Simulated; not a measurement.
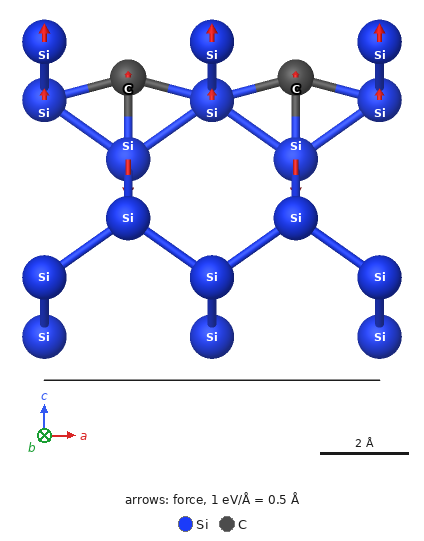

Starting geometry of a slab of composition Si₆C (cut from the Fd-3m phase) with the computed forces as red arrows. The picture is a ball-and-stick view of the 2 × 2 repeat of the cell, outlined in the plane, without the vacuum, seen along the b axis.

Case: C put at a hollow Si-Si site. The slab is the (1 0 0) face of Si with C on it. 3 atoms are held fixed.

Computed with an electronic-structure code, DFT PBEsol, scalar-relativistic, plane waves, PAW.

Input file:
```yaml
crystal:
  lattice:
    - [3.8417168285, 0.0, 0.0]
    - [0.0, 3.8417168285, 0.0]
    - [0.0, 0.0, 25.7912600521]
  atoms:
    - { symbol: Si, position: [0.0, 0.5, 0.3295690084] }
    - { symbol: Si, position: [0.0, 0.0, 0.3822322752] }
    - { symbol: Si, position: [0.5, 0.0, 0.4348955421] }
    - { symbol: Si, position: [0.5, 0.5, 0.4872505114] }
    - { symbol: Si, position: [0.0, 0.5, 0.5400001596] }
    - { symbol: Si, position: [0.0, 0.0, 0.5916358883] }
    - { symbol: C, position: [0.5, 0.5, 0.5598421722], spin: 2.0 }
basis:
  ecutwfc: 420
kpoints:
  mp_grid: { grid: [8, 8, 1] }
hamiltonian:
  xc: pbesol
scf:
  occupations: { method: gaussian, width: 0.05 }
output:
  forces: true
  eigenvalues: true
  populations: true
  write_density: true
  write_potential: true
  elf: true
  volumetric_format: npy
magnetization:
  spin_polarized: true
relax:
  adjacent_minimum: "off"
  f_tol: 0.03
  max_steps: 70
  constraints: [{ sites: [0, 1, 2] }]
efield:
  axis: 3
  dipole_correction: true
  ramp_width: 0.04
```

Command:
```bash
dft run input.yaml --threads 1 --pin off --max-ram 2560MiB --backend cpu --events-out ev --progress --plain --runs-dir out
```

### Is this structure relaxed? If not, where do the atoms go?

It isn't relaxed: the largest force vector, on Si4, is 1.78 eV/Å. The final displacements follow the starting forces only in part (cosine between the two patterns 0.56). The atom that moves furthest is Si6 (0.31 Å along the normal (+c)). By element the largest moves are Si 0.31 Å, C 0.02 Å. The cell stays as it was. Among the contacts that change: Si4–Si5 2.354 → 2.516 Å, Si4–C7 1.872 → 1.925 Å, Si5–C7 1.988 → 1.944 Å, Si5–Si6 2.337 → 2.381 Å. Bond angles that change, for instance: C7–Si5–C7 150.2° → 162.3°, Si5–C7–Si5 150.2° → 162.3°, Si4–Si5–C7 159.6° → 148.6°. Over 4 geometry steps the energy falls by 0.208 eV per cell of the calculation. The largest force component left free by the constraints goes from 1.8 to 0.026 eV/Å. The program noted that the starting moments weren't kept.

Limits of the set-up: the periodic images lie only 3.8 Å apart, so the values are limited by the cell's size.

Time and hardware: the PBEsol relaxation behind this (7 atoms in its input) took 2.3 min (wall time) on one thread of AMD EPYC 9R45 (Zen 5), with a peak memory of 0.8 GiB. The host was shared with other jobs. The program was a development build.
